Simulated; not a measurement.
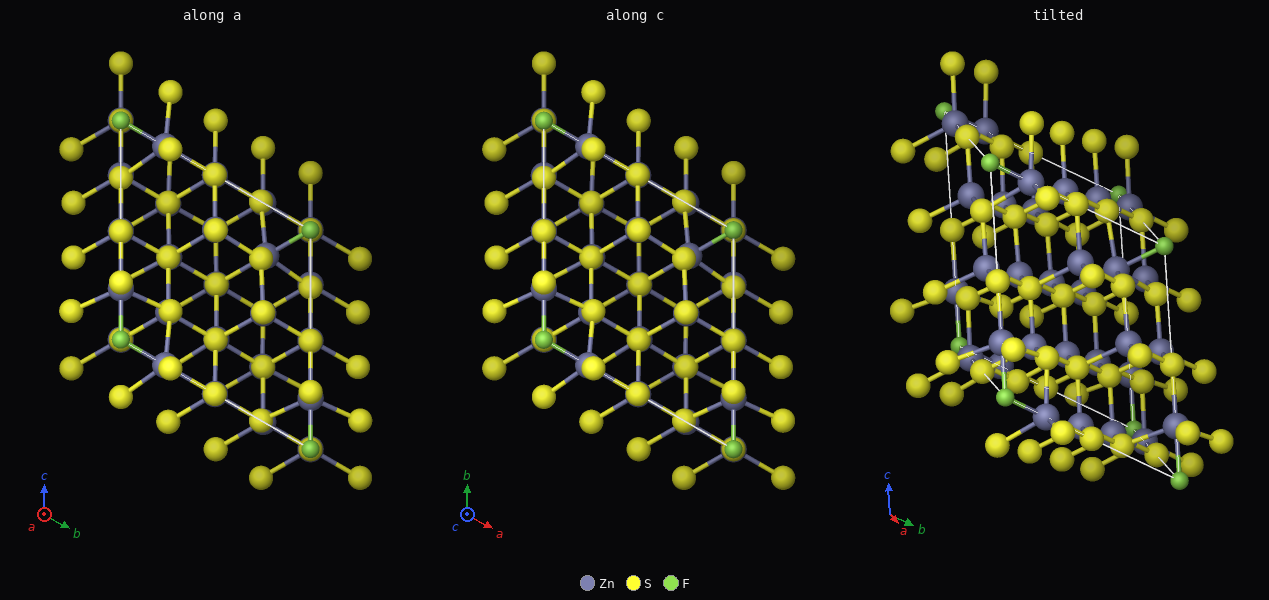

The figure gives a ball-and-stick picture of the atoms, viewed along the a axis, along the c axis and slightly off an axis. The parallelepiped is the simulation cell. A few atoms beyond the faces are included.

What does the picture show?

- The solid is Zn16S16F.
- It has 33 atoms to the cell (16 Zn, 16 S, 1 F).
- The coordination shell of S holds four Zn in a distorted tetrahedral arrangement. F sits among four Zn in a tetrahedral arrangement.
- The bonds build a three-dimensional framework.

The model was built from a structure listed in the Materials Project, repeated into a supercell with a point defect put in. The atoms were relaxed in a fixed cell with DFT PBE, scalar-relativistic, plane waves, PAW.

Cost: the PBE relaxation behind this (33 atoms in its input) took 3 min of wall time on 4 threads of Arm Neoverse V1, with a peak memory of 2.3 GiB. The host was shared with other jobs. The program was a development build.
